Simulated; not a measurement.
System: cubic perovskite-type SrHfO3, space group Pm-3m (No. 221), 5 atoms in the cell, relaxed with r2SCAN; cubic a = 4.118 Å. Starting point: PBE, built-in PAW set, no spin polarisation, no spin-orbit coupling, 4×4×4 k mesh, 420 eV cutoff, fixed occupations. Many-body step: G0W0 with empty bands 208, screening cutoff 120 eV and frequency treatment contour deformation.

In PBE the smallest gap over these k points is 3.81 eV, with direct gaps of 4.01 eV at Γ, 4.78 eV at X and 6.23 eV at R.

> What does G0W0 give?

Over the k points that were corrected, the smallest gap goes from 3.81 eV in PBE (R to Γ) to 5.30 eV in G0W0 (R to Γ), a change of +1.49 eV (+39 %). Counted from the valence top, the lowest empty level moves by +1.49 eV at Γ, +1.54 eV at X and +1.66 eV at R; over the 7 points that were corrected the shifts run from +1.49 to +1.87 eV: a spread of 0.38 eV on a mean of 1.64 eV, so one scissor shift describes this level only roughly. The top filled level also moves against the valence top, by −0.11 eV at X. The quasiparticle weight (renormalisation factor) lies between 0.76 and 0.83 for the top filled and first empty levels.

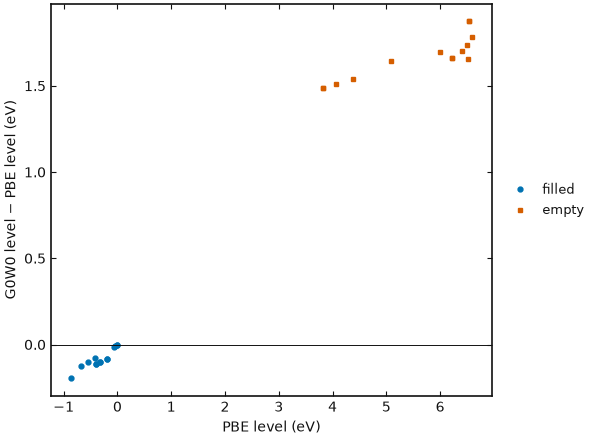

Change of each level from PBE to G0W0 against its PBE energy, both sets counted from their own valence top.

```csv
k point,PBE direct gap (eV),G0W0 direct gap (eV)
Γ,4.01,5.58
X,4.78,6.43
R,6.23,7.89
```

Spin-orbit coupling is left out, which matters for Hf. SrHfO3 is cubic only at high temperature; at room temperature it is distorted. Bands, cutoffs and mesh are finite, so these values aren't at the basis limit.
